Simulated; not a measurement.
**GdAl$_{15}$O$_{24}$ (cell with a defect): density, localisation and related maps**

Input

```
crystal:
  lattice:
    - [-4.8085976127, -2.7762451261, 4.374911747]
    - [4.8085976127, -2.7762451261, 4.374911747]
    - [0.0, 5.5524902522, 4.374911747]
  atoms:
    - { symbol: Gd, position: [0.1478748935, 0.1478748935, 0.1478748935], spin: 7.0 }
    - { symbol: Al, position: [0.6478748935, 0.6478748935, 0.1478748935] }
    - { symbol: Al, position: [0.6478748935, 0.1478748935, 0.6478748935] }
    - { symbol: Al, position: [0.1478748935, 0.6478748935, 0.6478748935] }
    - { symbol: Al, position: [0.3521251065, 0.3521251065, 0.3521251065] }
    - { symbol: Al, position: [0.8521251065, 0.8521251065, 0.3521251065] }
    - { symbol: Al, position: [0.8521251065, 0.3521251065, 0.8521251065] }
    - { symbol: Al, position: [0.3521251065, 0.8521251065, 0.8521251065] }
    - { symbol: Al, position: [0.6478748935, 0.6478748935, 0.6478748935] }
    - { symbol: Al, position: [0.1478748935, 0.1478748935, 0.6478748935] }
    - { symbol: Al, position: [0.1478748935, 0.6478748935, 0.1478748935] }
    - { symbol: Al, position: [0.6478748935, 0.1478748935, 0.1478748935] }
    - { symbol: Al, position: [0.8521251065, 0.8521251065, 0.8521251065] }
    - { symbol: Al, position: [0.3521251065, 0.3521251065, 0.8521251065] }
    - { symbol: Al, position: [0.3521251065, 0.8521251065, 0.3521251065] }
    - { symbol: Al, position: [0.8521251065, 0.3521251065, 0.3521251065] }
    - { symbol: O, position: [0.4030814021, 0.5969185979, 0.75] }
    - { symbol: O, position: [0.9030814021, 0.0969185979, 0.75] }
    - { symbol: O, position: [0.9030814021, 0.5969185979, 0.25] }
    - { symbol: O, position: [0.4030814021, 0.0969185979, 0.25] }
    - { symbol: O, position: [0.4030814021, 0.25, 0.5969185979] }
    - { symbol: O, position: [0.9030814021, 0.75, 0.5969185979] }
    - { symbol: O, position: [0.9030814021, 0.25, 0.0969185979] }
    - { symbol: O, position: [0.4030814021, 0.75, 0.0969185979] }
    - { symbol: O, position: [0.5969185979, 0.75, 0.4030814021] }
    - { symbol: O, position: [0.0969185979, 0.25, 0.4030814021] }
    - { symbol: O, position: [0.0969185979, 0.75, 0.9030814021] }
    - { symbol: O, position: [0.5969185979, 0.25, 0.9030814021] }
    - { symbol: O, position: [0.75, 0.4030814021, 0.5969185979] }
    - { symbol: O, position: [0.25, 0.9030814021, 0.5969185979] }
    - { symbol: O, position: [0.25, 0.4030814021, 0.0969185979] }
    - { symbol: O, position: [0.75, 0.9030814021, 0.0969185979] }
    - { symbol: O, position: [0.25, 0.5969185979, 0.4030814021] }
    - { symbol: O, position: [0.75, 0.0969185979, 0.4030814021] }
    - { symbol: O, position: [0.75, 0.5969185979, 0.9030814021] }
    - { symbol: O, position: [0.25, 0.0969185979, 0.9030814021] }
    - { symbol: O, position: [0.5969185979, 0.4030814021, 0.25] }
    - { symbol: O, position: [0.0969185979, 0.9030814021, 0.25] }
    - { symbol: O, position: [0.0969185979, 0.4030814021, 0.75] }
    - { symbol: O, position: [0.5969185979, 0.9030814021, 0.75] }
  host:
    lattice:
      - [2.4042988063, 1.3881225631, 4.374911747]
      - [-2.4042988063, 1.3881225631, 4.374911747]
      - [0.0, -2.7762451261, 4.374911747]
    atoms:
      - { symbol: Al, position: [0.1478748935, 0.1478748935, 0.1478748935] }
      - { symbol: Al, position: [0.3521251065, 0.3521251065, 0.3521251065] }
      - { symbol: Al, position: [0.6478748935, 0.6478748935, 0.6478748935] }
      - { symbol: Al, position: [0.8521251065, 0.8521251065, 0.8521251065] }
      - { symbol: O, position: [0.9438371958, 0.5561628042, 0.25] }
      - { symbol: O, position: [0.4438371958, 0.75, 0.0561628042] }
      - { symbol: O, position: [0.5561628042, 0.25, 0.9438371958] }
      - { symbol: O, position: [0.25, 0.9438371958, 0.5561628042] }
      - { symbol: O, position: [0.75, 0.0561628042, 0.4438371958] }
      - { symbol: O, position: [0.0561628042, 0.4438371958, 0.75] }
basis:
  ecutwfc: 420
  xc_grid: 2
kpoints:
  mp_grid: { grid: [2, 2, 2], shift: [0.5, 0.5, 0.5] }
hamiltonian:
  xc: pbe
scf:
  occupations: { method: gaussian, width: 0.02 }
  lower_state_search: "off"
output:
  forces: true
  stress: false
  eigenvalues: true
  populations: true
  hubbard: { sites: [{ species: Gd, l: f }] }
  charged_corrections: { defect_position: [0.14787489, 0.14787489, 0.14787489] }
  write_density: true
  write_potential: true
  elf: true
  volumetric_format: npy
magnetization:
  spin_polarized: true
relax:
  adjacent_minimum: "off"
  f_tol: 0.03
  max_steps: 40
```

Launched as:

```sh
dft run input.yaml --threads 8 --pin off --max-ram 16384MiB --backend cpu --events-out ev --progress --plain --runs-dir out
```

The fields are those of the relaxed geometry.

Spin-polarised.

Method: DFT PBE, scalar-relativistic, plane waves, PAW.

The density is the valence pseudo-density of a PAW calculation; it isn't the true density close to the nuclei.

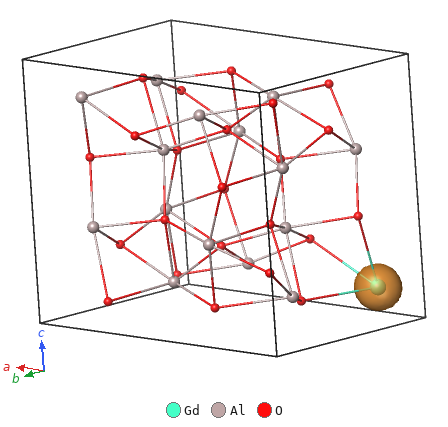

Figure 1. Isosurface of the magnetisation density (up minus down) at +2 e/Å³ (orange), seen at an oblique angle. Sticks mark near contacts.

Q: Which atoms carry the moments, and with what signs?

A: The largest spin moments sit on Gd: +6.7 μB in one cell of 40 atoms: a single local moment. The cell of the calculation (40 atoms) carries 7.0 μB of net spin moment.

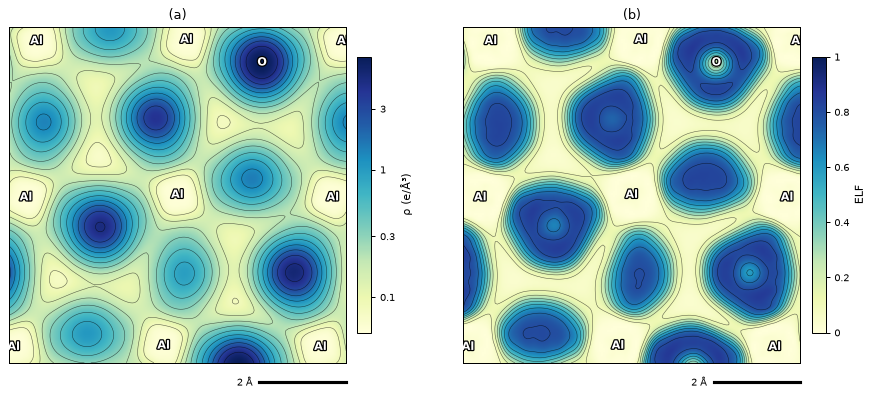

Figure 2. (a) valence electron density; (b) electron localisation function on the (010) plane of the calculation cell.

Q: Interpret the plot.

A:
- Atoms in the plane: Al and O.
- Atoms just off the plane (O, 0.3 Å away) can leave unmarked features too.
- Al–O (1.81 Å): the density is about 0.69 e/Å³ at the midpoint; the ELF peaks at about 0.85 in the valence shell of O, 0.6 Å from its nucleus, and is about 0.80 at the midpoint.
- Al–O (1.95 Å): ρ at the midpoint is about 0.52 e/Å³; the ELF peaks at about 0.85 in the valence shell of O, 0.7 Å from its nucleus, and is about 0.75 at the midpoint.
- Between the atoms the lowest density in this plane is 0.07 e/Å³.

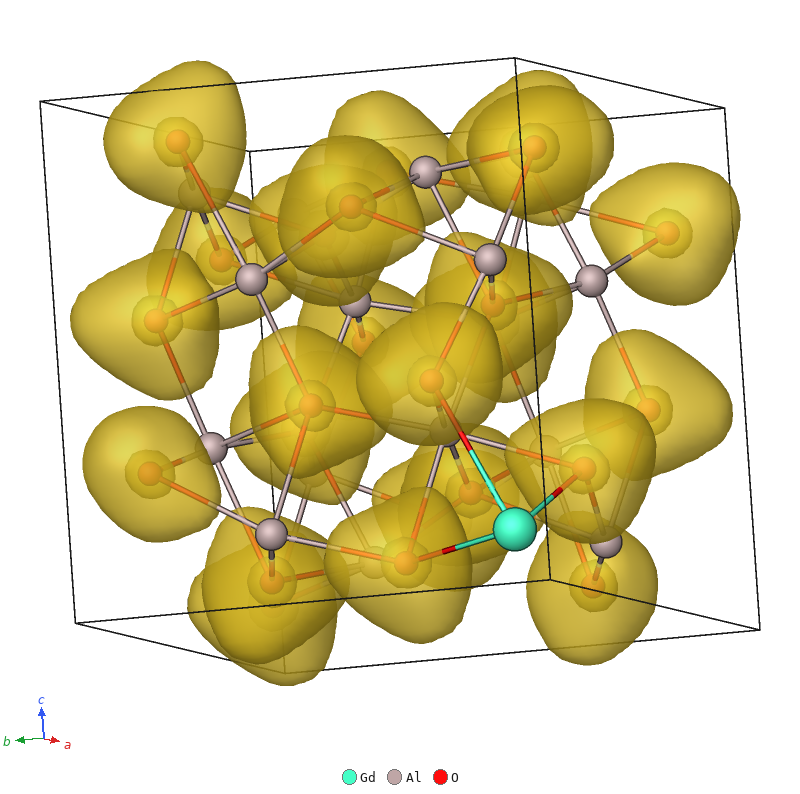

Figure 3. Isosurface of the electron localisation function at 0.65 (yellow), seen at an oblique angle. Core shells and regions of very low density are left out. Sticks mark near contacts.

Q: What do the ELF domains correspond to?

A: At this value the surface marks out 24 regions on O in which the atom's valence shell and bonds are merged, counted in one cell of 40 atoms. Regions shared between cells count once. Profiles from the grid: Gd–O (2.08 Å): the ELF peaks at about 0.85 in the valence shell of O, 0.6 Å from its nucleus, and drops to about 0.20 between the two atoms (no shared electron pair shows on this line).

Q: Does the calculation give a band gap?

A: It is gapped, with a Kohn–Sham gap of 4.2 eV at the computed k-points (the band edges may lie off the mesh, which would make the gap smaller).

The PBE relaxation behind this (40 atoms in its input) took 47 s of wall time on 8 threads of Arm Neoverse V1, with a peak memory of 1.3 GiB. The machine was shared with other jobs. The program was a development build.
